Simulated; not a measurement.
Ti$_{2}$AlN

Input file:

```
crystal:
  lattice:
    - [2.9934781247, 2.9e-09, 0.0]
    - [-1.4967390649, 2.5924281002, 0.0]
    - [0.0, 0.0, 13.6461881063]
  atoms:
    - { symbol: Ti, position: [0.3333333333, 0.6666666667, 0.0851692505] }
    - { symbol: Ti, position: [0.6666666667, 0.3333333333, 0.5851692505] }
    - { symbol: Ti, position: [0.6666666667, 0.3333333333, 0.9148307495] }
    - { symbol: Ti, position: [0.3333333333, 0.6666666667, 0.4148307495] }
    - { symbol: Al, position: [0.3333333333, 0.6666666667, 0.75] }
    - { symbol: Al, position: [0.6666666667, 0.3333333333, 0.25] }
    - { symbol: "N", position: [0.0, 0.0, 0.0] }
    - { symbol: "N", position: [0.0, 0.0, 0.5] }
basis:
  ecutwfc: 420
kpoints:
  mp_grid: { grid: [12, 12, 4] }
  band_path:
    path:
      - [[0.0, 0.0, 0.0], [0.5, 0.0, 0.0], [0.33333333, 0.33333333, 0.0], [0.0, 0.0, 0.0], [0.0, 0.0, 0.5], [0.5, 0.0, 0.5], [0.33333333, 0.33333333, 0.5], [0.0, 0.0, 0.5]]
      - [[0.5, 0.0, 0.5], [0.5, 0.0, 0.0]]
      - [[0.33333333, 0.33333333, 0.5], [0.33333333, 0.33333333, 0.0]]
    npoints: 14
hamiltonian:
  xc: pbe
scf:
  occupations: { method: gaussian, width: 0.1 }
  n_extra_bands: 20
output:
  forces: true
  stress: true
  eigenvalues: true
  populations: true
  dos: { projected: true, de: 0.02, nscf_kmesh: { grid: [15, 15, 5] } }
  bader: true
  write_density: true
  write_potential: true
  elf: true
  volumetric_format: npy
```

Command:

```sh
dft run input.yaml --threads 1 --pin off --max-ram 2560MiB --backend cpu --events-out ev --progress --plain --runs-dir out
```

Below, planes, directions and counts refer to the conventional cell (a = 2.99 Å, b = 2.99 Å, c = 13.65 Å, α = 90.00°, β = 90.00°, γ = 120.00°).

Space group P6₃/mmc; a structure taken from a database or generated by program, which may or may not match a known phase; computed without spin polarisation.

These are results of an electronic-structure code, DFT PBE, scalar-relativistic, plane waves, PAW, not measurements.

Core electrons are frozen (PAW), and the valence fields are smoothed inside the atomic spheres.

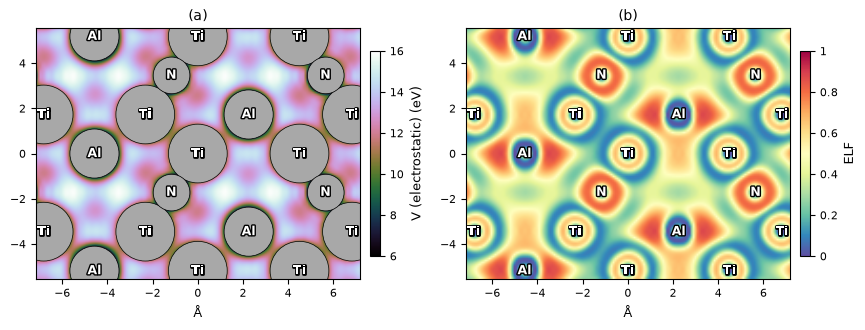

Figure 1. (a) electrostatic potential (local pseudopotential plus Hartree) felt by an electron; (b) electron localisation function on the (110) plane of the conventional cell. Grey discs cover the atomic cores in the potential map.

**Read the bonding off the picture.**

The section cuts through Ti, Al and N sites.
Ti–N (2.08 Å): the ELF peaks at about 0.80 in the valence shell of N, 0.7 Å from its nucleus, and is about 0.20 at the midpoint: no shared electron pair shows on this line.
Ti–Al (2.84 Å): the ELF is about 0.45 at the midpoint.
Ti–Ti (2.90 Å): the ELF is about 0.15 at the midpoint: no localised pair shows between them.
The features right at Ti lie inside the PAW spheres, where the map follows smoothed inner orbitals and isn't to be read closely.
Outside the cores the potential energy rises away from the atoms and is highest about 2.0 Å from the nearest atoms; its zero is arbitrary.

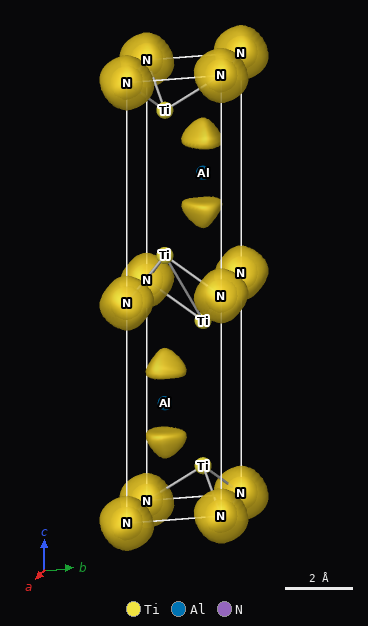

Figure 2. Isosurface of the ELF at 0.75 (yellow), seen slightly off an axis. Core shells and regions of very low density are left out. Sticks mark near contacts.

**Describe the localisation domains.**

The ELF exceeds this value in two regions wrapped around N (the valence shell of each) and four pockets between the atoms, centred on no nucleus (multi-centre or interstitial), counted in one cell of 8 atoms. Regions shared between cells count once.

**Which way does charge flow, and how much by Bader's partition?**

Electrons move from Ti towards Al and N. Bader charges: Ti +1.28, Al −0.74 and N −1.81 e.

**Metal or insulator at this level of theory?**

It has no gap at the Fermi level in this calculation; for some compounds with open d or f shells that is a failure of the functional, or of the magnetic order tried, and not a property.

Cost: the PBE single point behind this (8 atoms in its input) took 1.7 min on one thread of Arm Neoverse V1, with a peak memory of 0.65 GiB. The host was shared, and the program was a development build.
